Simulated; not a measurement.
Single-point calculation, with input and output: Na9H2Cl9O (part 1 of 2)

Na9H2Cl9O (slab, 42 atoms in the cell), computed with DFT PBE+D3(BJ), scalar-relativistic, plane waves, PAW, no spin polarisation.

The structure derives from an entry of the Crystallography Open Database. It belongs to a series of runs on one base structure; here: the whole at its places in the relaxed adsorbed structure. Figures and captions count atoms from 1; the log counts them from 0 in places.

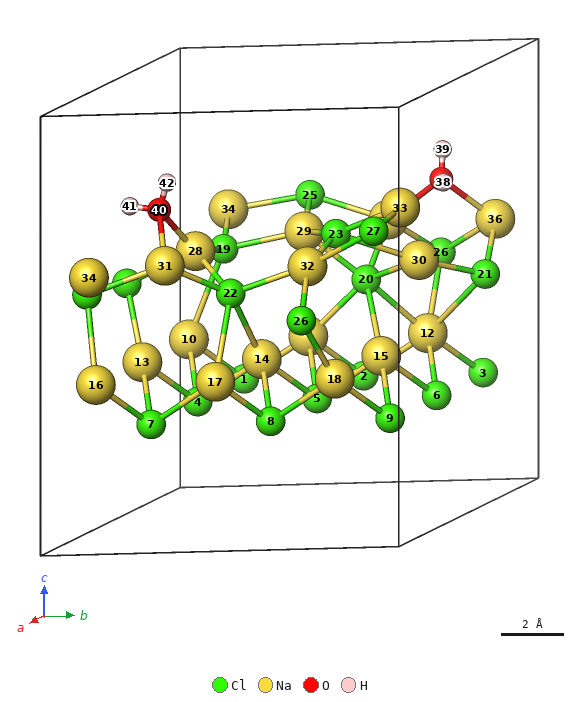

Fig. 1: The structure as given in the input (ball-and-stick view of the cell of the calculation, with the vacuum cut short, seen slightly off an axis; atoms are numbered from 1 in the order of the input).

Summary

```csv
quantity,value
outcome,converged
electrons treated,304
free energy,−47438.1740 eV
"work function, top face",2.54 eV
"work function, bottom face",8.38 eV
Fermi energy,−2.526 eV
gap on the k-point mesh,none (metallic)
work function (upper face),2.54 eV
largest force (length of the vector),1.467 eV/Å
hardware,"4 threads of Intel Xeon (Sapphire Rapids), 16 GiB of memory available, shared host"
wall time,47 s (CPU time 3 min)
peak memory,9.3 GiB
```

Input
```yaml
crystal:
  lattice:
    - [11.8274065101, 0.0, 0.0]
    - [-5.9137032551, 10.2428344986, 0.0]
    - [0.0, 0.0, 24.3946184884]
  atoms:
    - { symbol: Cl, position: [0.1111111111, 0.2222222222, 0.3279411811] }
    - { symbol: Cl, position: [0.1111111111, 0.5555555556, 0.3279411811] }
    - { symbol: Cl, position: [0.1111111111, 0.8888888889, 0.3279411811] }
    - { symbol: Cl, position: [0.4444444444, 0.2222222222, 0.3279411811] }
    - { symbol: Cl, position: [0.4444444444, 0.5555555556, 0.3279411811] }
    - { symbol: Cl, position: [0.4444444444, 0.8888888889, 0.3279411811] }
    - { symbol: Cl, position: [0.7777777778, 0.2222222222, 0.3279411811] }
    - { symbol: Cl, position: [0.7777777778, 0.5555555556, 0.3279411811] }
    - { symbol: Cl, position: [0.7777777778, 0.8888888889, 0.3279411811] }
    - { symbol: Na, position: [0.2222222222, 0.1111111111, 0.3939191001] }
    - { symbol: Na, position: [0.2222222222, 0.4444444444, 0.3939191001] }
    - { symbol: Na, position: [0.2222222222, 0.7777777778, 0.3939191001] }
    - { symbol: Na, position: [0.5555555556, 0.1111111111, 0.3939191001] }
    - { symbol: Na, position: [0.5555555556, 0.4444444444, 0.3939191001] }
    - { symbol: Na, position: [0.5555555556, 0.7777777778, 0.3939191001] }
    - { symbol: Na, position: [0.8888888889, 0.1111111111, 0.3939191001] }
    - { symbol: Na, position: [0.8888888889, 0.4444444444, 0.3939191001] }
    - { symbol: Na, position: [0.8888888889, 0.7777777778, 0.3939191001] }
    - { symbol: Cl, position: [0.2457029518, 0.2172647393, 0.5189666105] }
    - { symbol: Cl, position: [0.3028159859, 0.637246453, 0.476826541] }
    - { symbol: Cl, position: [0.3854109832, 0.0015270826, 0.4873717196] }
    - { symbol: Cl, position: [0.6991250412, 0.4136122974, 0.497746145] }
    - { symbol: Cl, position: [0.5612212484, 0.6534221437, 0.5636741347] }
    - { symbol: Cl, position: [0.7592485443, 0.035984971, 0.5062723245] }
    - { symbol: Cl, position: [0.0379998979, 0.377494275, 0.5714584784] }
    - { symbol: Cl, position: [0.0039848986, 0.7294587256, 0.4849127418] }
    - { symbol: Cl, position: [-0.0611696669, -0.0941735674, 0.5991739383] }
    - { symbol: Na, position: [0.476353389, 0.2284860653, 0.5372099237] }
    - { symbol: Na, position: [0.3088430548, 0.4669579676, 0.545544823] }
    - { symbol: Na, position: [0.4922578816, 0.858883551, 0.5183903018] }
    - { symbol: Na, position: [0.7789841198, 0.2609782506, 0.5450473865] }
    - { symbol: Na, position: [0.7855983917, 0.6614766056, 0.539722716] }
    - { symbol: Na, position: [0.7034694396, 0.8883370824, 0.6097786825] }
    - { symbol: Na, position: [0.0009469788, 0.1354500809, 0.5512036995] }
    - { symbol: Na, position: [0.1194116215, 0.627720938, 0.5420228286] }
    - { symbol: Na, position: [0.1608005752, 0.9423140493, 0.5427289187] }
    - { symbol: O, position: [0.2205931946, 0.8148171721, 0.6047894907] }
    - { symbol: H, position: [0.3173497363, 0.8578963809, 0.6085533283] }
    - { symbol: H, position: [0.1903377851, 0.8068356153, 0.6425944314] }
    - { symbol: O, position: [0.589651183, 1.1713846586, 0.6051035809] }
    - { symbol: H, position: [0.5506988529, 1.0741109658, 0.6077376456] }
    - { symbol: H, position: [0.6033952414, 1.1984272208, 0.6435835724] }
basis:
  ecutwfc: 420
kpoints:
  mp_grid: { grid: [2, 2, 1] }
hamiltonian:
  xc: pbe
  dispersion: d3bj
scf:
  occupations: { method: gaussian, width: 0.05 }
output:
  forces: true
  eigenvalues: true
  write_density: true
  volumetric_format: npy
efield:
  axis: 3
  dipole_correction: true
  ramp_width: 0.04
```

Launched with:
```bash
dft run input.yaml --threads 4 --pin off --max-ram 12288MiB --backend cpu --events-out ev --progress --plain --runs-dir out
```

What the program printed
```
Engine: dft, x86_64-unknown-linux-gnu
Pseudopotentials: kind: paw
Pseudopotential: Cl, paw, valence charge 7, recommended cutoff 420 eV (normal), Cl.paw
Pseudopotential: Na, paw, valence charge 9, recommended cutoff 420 eV (normal), Na.paw
Pseudopotential: O, paw, valence charge 6, recommended cutoff 420 eV (normal), O.paw
Pseudopotential: H, paw, valence charge 1, recommended cutoff 420 eV (normal), H.paw
Functional definition: PBE
  parameter kappa = 0.804
  parameter beta = 0.06672455060314922
  exchange = pbe_x(kappa = kappa, mu = beta*pi^2/3)
  correlation = pbe_c(beta = beta)
Crystal: 42 atoms, lattice volume = 2955.315 Å³
Basis set: ecut = 420 eV, 57753 PW (Γ), exchange–correlation on 160×160×360 points (8 copies of the dense FFT grid, shifted against one another)
Bands: 194, of which v1, the nominal top of the filled ones, is band 152 counted from 1 (151 counted from 0)
Symmetry: 1 space group operations
Space group: P1 (ITA 1), of the structure as read, at distance tolerance 1.4e-4 Å
k-points: 4
Non-local potential: Cl, projectors of the file, l = 0: 2, l = 1: 2, l = 2: 2
Non-local potential: Na, projectors of the file, l = 0: 3, l = 1: 2, l = 2: 1
Non-local potential: O, projectors of the file, l = 0: 2, l = 1: 2, l = 2: 1
Non-local potential: H, projectors of the file, l = 0: 2, l = 1: 1
PAW form: soft (Blöchl's): semilocal exchange-correlation on the pseudo side does not see the compensation charge
PAW one-centre angular grid: Cl, 110 points (default); XC on 64 Gauss nodes
PAW one-centre angular grid: Na, 110 points (default); XC on 64 Gauss nodes
PAW one-centre angular grid: O, 110 points (default); XC on 64 Gauss nodes
PAW one-centre angular grid: H, 110 points (default); XC on 64 Gauss nodes
Initial density: superposition of atomic densities (neutral atoms: chi_scale 0, normalization atom), corrected by the library's trained network
Initial wavefunctions: pseudopotential atomic-orbital guess
Functional: x = pbe(κ = 0.804, μ = 0.2195149727645171), c = pbe(β = 0.06672455060314922)
SCF iter   1: F=—  HF=-47438.573150 eV  |F-HF|=—  |Δ(HF+E_count)|=         —  Δρ=3.75e-3  dr2=5.07e0  ethr=1.77e-3  p=3.601 e·Å  D=2.20e-1 V/Å  ΔV_dip=-5.38 eV  dr2_dipole=2.05e0  V_vac-E_F(+/−)=2.93/8.31 eV  ⟨swp⟩=6.2  Hψ=3200  notcnv=0  defer=126
efield: sawtooth ramp at fractional position 0.9658 (placed from the atoms, in the widest stretch of the axis that holds none; the zero of the levels goes with the place), width 0.0400; the density the first Hamiltonian is built on has a dipole p = 3.601 e·Å; the dipole correction subtracts the counter field D = 2.20e-1 V/Å, which shifts the + side's vacuum level by -5.38 eV against the − side's; the planar-averaged density in the ramp window peaks in size at 5.6e-6 e/Å³
preconditioner: auto → LDOS  [metal: Δε(μ)=0.023 eV  Ē_g=8.168 eV  σ=0.050 eV  W_gap=0.24  n_scr=326 (ndim 8)  ℏωp=8.0 eV  f_vac=0.626  D(μ)=18.30/eV (n_scr^D=50)  β→1.0]
SCF iter   2: F=—  HF=-47438.326698 eV  |F-HF|=—  |Δ(HF+E_count)|=   2.46e-1  Δρ=3.37e-3  dr2=2.90e0  ethr=1.67e-3  p=3.956 e·Å  D=2.42e-1 V/Å  ΔV_dip=-5.91 eV  dr2_dipole=7.92e-1  V_vac-E_F(+/−)=2.56/8.47 eV  ⟨swp⟩=2.0  Hψ=926  notcnv=0  defer=145
SCF iter   3: F=—  HF=-47438.748755 eV  |F-HF|=—  |Δ(HF+E_count)|=   4.22e-1  Δρ=4.09e-3  dr2=7.52e0  ethr=9.52e-4  p=3.581 e·Å  D=2.19e-1 V/Å  ΔV_dip=-5.35 eV  dr2_dipole=2.88e0  V_vac-E_F(+/−)=2.86/8.20 eV  ⟨swp⟩=2.5  Hψ=1245  notcnv=0  defer=146  recentre
SCF iter   4: F=—  HF=-47438.186248 eV  |F-HF|=—  |Δ(HF+E_count)|=   5.63e-1  Δρ=1.91e-3  dr2=1.27e0  ethr=9.52e-4  p=3.893 e·Å  D=2.38e-1 V/Å  ΔV_dip=-5.81 eV  dr2_dipole=3.86e-1  V_vac-E_F(+/−)=2.58/8.40 eV  ⟨swp⟩=2.0  Hψ=778  notcnv=0  defer=146
SCF iter   5: F=—  HF=-47438.288984 eV  |F-HF|=—  |Δ(HF+E_count)|=   1.03e-1  Δρ=3.17e-3  dr2=4.02e0  ethr=4.19e-4  p=3.808 e·Å  D=2.33e-1 V/Å  ΔV_dip=-5.69 eV  dr2_dipole=1.53e0  V_vac-E_F(+/−)=2.63/8.32 eV  ⟨swp⟩=2.0  Hψ=908  notcnv=0  defer=146  recentre
SCF iter   6: F=—  HF=-47438.203252 eV  |F-HF|=—  |Δ(HF+E_count)|=   8.57e-2  Δρ=2.00e-3  dr2=1.73e0  ethr=4.19e-4  p=3.966 e·Å  D=2.43e-1 V/Å  ΔV_dip=-5.92 eV  dr2_dipole=6.53e-1  V_vac-E_F(+/−)=2.47/8.40 eV  ⟨swp⟩=1.8  Hψ=720  notcnv=0  defer=146
SCF iter   7: F=—  HF=-47438.182265 eV  |F-HF|=—  |Δ(HF+E_count)|=   2.10e-2  Δρ=1.28e-3  dr2=6.41e-1  ethr=4.19e-4  p=3.891 e·Å  D=2.38e-1 V/Å  ΔV_dip=-5.81 eV  dr2_dipole=2.39e-1  V_vac-E_F(+/−)=2.55/8.36 eV  ⟨swp⟩=2.0  Hψ=841  notcnv=0  defer=146
SCF iter   8: F=—  HF=-47438.173921 eV  |F-HF|=—  |Δ(HF+E_count)|=   8.34e-3  Δρ=3.51e-4  dr2=5.02e-2  ethr=2.11e-4  p=3.921 e·Å  D=2.40e-1 V/Å  ΔV_dip=-5.86 eV  dr2_dipole=1.86e-2  V_vac-E_F(+/−)=2.52/8.38 eV  ⟨swp⟩=1.0  Hψ=630  notcnv=0  defer=146
SCF iter   9: F=—  HF=-47438.173506 eV  |F-HF|=—  |Δ(HF+E_count)|=   4.15e-4  Δρ=9.50e-5  dr2=6.99e-4  ethr=1.65e-5  p=3.916 e·Å  D=2.40e-1 V/Å  ΔV_dip=-5.85 eV  dr2_dipole=1.53e-4  V_vac-E_F(+/−)=2.53/8.38 eV  ⟨swp⟩=2.0  Hψ=634  notcnv=0  defer=146
SCF iter  10: F=—  HF=-47438.173687 eV  |F-HF|=—  |Δ(HF+E_count)|=   1.80e-4  Δρ=1.10e-4  dr2=4.80e-3  ethr=2.30e-7  p=3.917 e·Å  D=2.40e-1 V/Å  ΔV_dip=-5.85 eV  dr2_dipole=1.82e-3  V_vac-E_F(+/−)=2.53/8.38 eV  ⟨swp⟩=2.0  Hψ=872  notcnv=0  defer=146
SCF iter  11: F=—  HF=-47438.173715 eV  |F-HF|=—  |Δ(HF+E_count)|=   2.80e-5  Δρ=9.67e-5  dr2=3.81e-3  ethr=2.30e-7  p=3.916 e·Å  D=2.40e-1 V/Å  ΔV_dip=-5.85 eV  dr2_dipole=1.47e-3  V_vac-E_F(+/−)=2.53/8.38 eV  ⟨swp⟩=2.0  Hψ=750  notcnv=0  defer=146
SCF iter  12: F=—  HF=-47438.173695 eV  |F-HF|=—  |Δ(HF+E_count)|=   1.93e-5  Δρ=2.28e-5  dr2=3.20e-5  ethr=2.30e-7  p=3.914 e·Å  D=2.40e-1 V/Å  ΔV_dip=-5.85 eV  dr2_dipole=2.03e-7  V_vac-E_F(+/−)=2.53/8.38 eV  ⟨swp⟩=2.0  Hψ=634  notcnv=0  defer=146
SCF iter  13: F=—  HF=-47438.173954 eV  |F-HF|=—  |Δ(HF+E_count)|=   2.59e-4  Δρ=1.96e-5  dr2=3.31e-5  ethr=1.05e-8  p=3.913 e·Å  D=2.40e-1 V/Å  ΔV_dip=-5.84 eV  dr2_dipole=7.14e-6  V_vac-E_F(+/−)=2.53/8.38 eV  ⟨swp⟩=2.5  Hψ=1144  notcnv=0  defer=146
SCF iter  14: F=—  HF=-47438.173956 eV  |F-HF|=—  |Δ(HF+E_count)|=   2.12e-6  Δρ=1.48e-5  dr2=1.41e-5  ethr=1.05e-8  p=3.912 e·Å  D=2.40e-1 V/Å  ΔV_dip=-5.84 eV  dr2_dipole=2.75e-6  V_vac-E_F(+/−)=2.54/8.38 eV  ⟨swp⟩=2.0  Hψ=909  notcnv=0  defer=146
SCF iter  15: F=—  HF=-47438.173957 eV  |F-HF|=—  |Δ(HF+E_count)|=   1.04e-6  Δρ=9.95e-6  dr2=5.54e-6  ethr=4.64e-9  p=3.912 e·Å  D=2.40e-1 V/Å  ΔV_dip=-5.84 eV  dr2_dipole=7.80e-7  V_vac-E_F(+/−)=2.54/8.38 eV  ⟨swp⟩=2.0  Hψ=872  notcnv=0  defer=146
SCF iter  16: F=—  HF=-47438.173959 eV  |F-HF|=—  |Δ(HF+E_count)|=   1.75e-6  Δρ=6.04e-6  dr2=1.68e-6  ethr=1.82e-9  p=3.912 e·Å  D=2.40e-1 V/Å  ΔV_dip=-5.84 eV  dr2_dipole=1.66e-8  V_vac-E_F(+/−)=2.54/8.38 eV  ⟨swp⟩=2.0  Hψ=1060  notcnv=0  defer=146
SCF iter  17: F=—  HF=-47438.173960 eV  |F-HF|=—  |Δ(HF+E_count)|=   1.12e-6  Δρ=4.64e-6  dr2=9.89e-7  ethr=5.52e-10  p=3.912 e·Å  D=2.40e-1 V/Å  ΔV_dip=-5.84 eV  dr2_dipole=2.32e-9  V_vac-E_F(+/−)=2.54/8.38 eV  ⟨swp⟩=2.0  Hψ=902  notcnv=0  defer=146
SCF iter  18: F=—  HF=-47438.173961 eV  |F-HF|=—  |Δ(HF+E_count)|=   7.98e-7  Δρ=3.26e-6  dr2=5.89e-7  ethr=3.25e-10  p=3.912 e·Å  D=2.40e-1 V/Å  ΔV_dip=-5.84 eV  dr2_dipole=4.34e-8  V_vac-E_F(+/−)=2.54/8.38 eV  ⟨swp⟩=2.0  Hψ=1056  notcnv=0  defer=146
SCF iter  19: F=—  HF=-47438.173962 eV  |F-HF|=—  |Δ(HF+E_count)|=   5.59e-7  Δρ=1.97e-6  dr2=2.14e-7  ethr=1.94e-10  p=3.912 e·Å  D=2.40e-1 V/Å  ΔV_dip=-5.84 eV  dr2_dipole=1.38e-9  V_vac-E_F(+/−)=2.54/8.38 eV  ⟨swp⟩=2.0  Hψ=1056  notcnv=0  defer=146
SCF iter  20: F=—  HF=-47438.173962 eV  |F-HF|=—  |Δ(HF+E_count)|=   2.29e-7  Δρ=1.29e-6  dr2=1.09e-7  ethr=3.29e-11  p=3.912 e·Å  D=2.40e-1 V/Å  ΔV_dip=-5.84 eV  dr2_dipole=1.69e-10  V_vac-E_F(+/−)=2.54/8.38 eV  ⟨swp⟩=23.8  Hψ=5240  notcnv=0
SCF iter  21: F=-47438.173962 eV  HF=-47438.173962 eV  |F-HF|=8.52e-8  |Δ(HF+E_count)|=   6.07e-8  Δρ=9.23e-7  dr2=7.11e-8  ethr=3.29e-11  p=3.912 e·Å  D=2.40e-1 V/Å  ΔV_dip=-5.84 eV  dr2_dipole=3.71e-9  V_vac-E_F(+/−)=2.54/8.38 eV  ⟨swp⟩=5.0  Hψ=2449  notcnv=0
SCF 1 converged in 21 iterations: F = -47438.173962 eV  dr2 = 7.11e-8
  greatest PAW one-centre occupation: 0.999 electrons in one spin orbital (limit 2), on the Na atom at site 27 (counted from 0), in its partial waves of l = 0
```

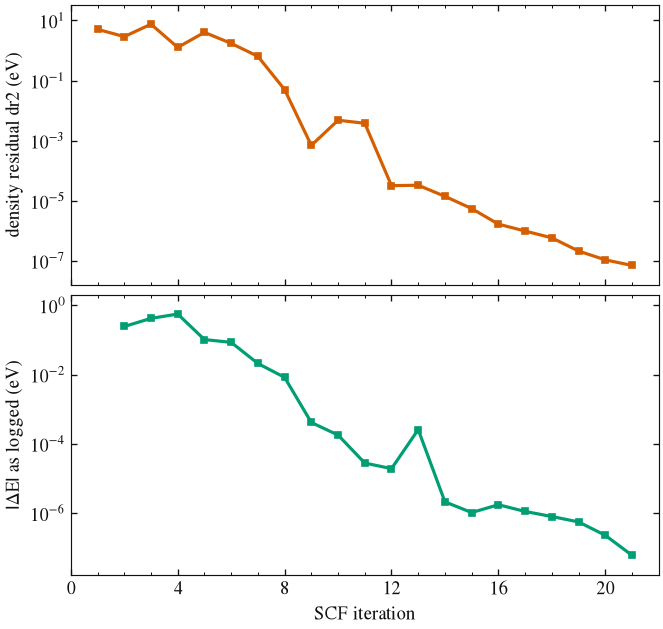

Fig. 2: Convergence of the self-consistent field: density residual dr2 and size of the energy change against the SCF iteration. The residual falls unevenly and jumps up by a factor of two or more 3 times on the way down.

```
SCF converged after 21 iterations
Free energy (F): -47438.173962 eV
Harris-Foulkes:  -47438.173962 eV  (|F-HF|=8.52e-8)
Internal energy: -47438.121743 eV  (E = F + TS)
E sigma→0 (E₀):  -47438.147853 eV
Entropy (-TS):   -0.052219 eV (-1.243 meV/atom)
Fermi energy:    -2.525512 eV
Dipole field:    D = 0.239563 V/Å  (p = 3.912562 e·Å, saw-weighted, corrected)
Work function:   Φ+ = 2.5350 eV   Φ− = 8.3790 eV
Levels:          The Fermi level and band energies are counted from a zero that moves with the ramp; work functions are not
--- Per-component energies (eV) ---
  E_band       = -6239.311121
  E_kinetic    = 5471.339260
  E_local      = -154447.546720  (includes V_loc(G=0)·N_el)
  E_nonlocal   = 2686.679971
  E_hartree    = 72033.467865
  E_xc         = -2812.024552
  E_vxc        = -3329.591741  (∫ρ·V_xc dr)
  E_paw        = -16922.307644  (= ΣΔE_a)
  E_vpaw       = -734.882251  (= ΣTr[D̂ρ^β])
  E_aug_tail   = 0.001259  (compensation charges beyond the density's cutoff)
  E_efield     = 0.468652  (sawtooth field / dipole correction)
  E_vefield    = 47.762866  (∫n·V_field dr)
  E_ewald      = 46556.534364
  E_disp       = -4.734197  (pairwise vdW)
  E_smearing   = -0.052219  (= −TS)
  E_closure    = 0.000000  (closes the sum)
  Σ components = -47438.173962   (vs F -47438.173962, Δ=0.00e0)
--- Forces (eV/Å), atoms counted from 1 ---
  atom   1  Cl    -0.02221928    -0.00784113     1.44800605
  atom   2  Cl    -0.05648802    -0.06831457     1.18327973
  atom   3  Cl    -0.02737996     0.06592787     1.16724453
  atom   4  Cl    -0.02150431     0.03787305     1.29095686
  atom   5  Cl     0.06711101    -0.01664681     1.33647551
  atom   6  Cl     0.08161755     0.00015904     1.21893471
  atom   7  Cl     0.02062367     0.01952359     1.38791094
  atom   8  Cl    -0.03885173     0.02073220     1.20569437
  atom   9  Cl     0.00632378    -0.02909035     1.41736916
  atom  10  Na     0.11928266     0.00403271    -1.23949457
  atom  11  Na    -0.01771999     0.11914421    -1.37154130
  atom  12  Na    -0.01136941     0.02506630    -1.04925985
  atom  13  Na    -0.09179868    -0.03215737    -1.25668571
  atom  14  Na     0.14203313    -0.03916683    -1.28705251
  atom  15  Na    -0.06284181    -0.10483913    -1.46185363
  atom  16  Na    -0.11028287    -0.08085013    -1.34559801
  atom  17  Na    -0.16350804     0.13583195    -1.25126924
  atom  18  Na     0.15463535    -0.03594050    -1.39101214
  atom  19  Cl     0.00300552     0.00247111     0.00042090
  atom  20  Cl    -0.00372328     0.00110948    -0.00146936
  atom  21  Cl     0.00054422     0.00212079     0.00577865
  atom  22  Cl     0.00174439    -0.00007075    -0.00224527
  atom  23  Cl     0.00279647    -0.00527854     0.00467090
  atom  24  Cl     0.00263953     0.00503590    -0.00172744
  atom  25  Cl     0.00253685    -0.00035677     0.00347249
  atom  26  Cl     0.00204270    -0.00102844    -0.00329917
  atom  27  Cl     0.00251490     0.00141873     0.00359824
  atom  28  Na    -0.00214821    -0.00408366    -0.00350599
  atom  29  Na     0.00475904     0.00042705    -0.00227387
  atom  30  Na    -0.00228347    -0.00218472    -0.00115040
  atom  31  Na     0.00166599    -0.00692988     0.00181549
  atom  32  Na     0.00283016    -0.00039383    -0.00094511
  atom  33  Na    -0.00125907     0.00227321     0.00372532
  atom  34  Na     0.00300526    -0.00512101    -0.00165048
  atom  35  Na     0.00533568     0.00396580    -0.00274260
  atom  36  Na     0.00096802     0.00018576    -0.00602212
  atom  37  O     -0.00054062     0.00201026     0.00209869
  atom  38  H      0.00093507    -0.00068379     0.00023686
  atom  39  H      0.00030820    -0.00443295    -0.00344836
  atom  40  O     -0.00086206     0.00143896    -0.00201709
  atom  41  H      0.00592365    -0.01675103    -0.00950445
  atom  42  H     -0.00053091     0.01134825     0.01377148
  max |Σ_I F_I| component: 3.08e-4 eV/Å
--- Band table (eV) ---
```
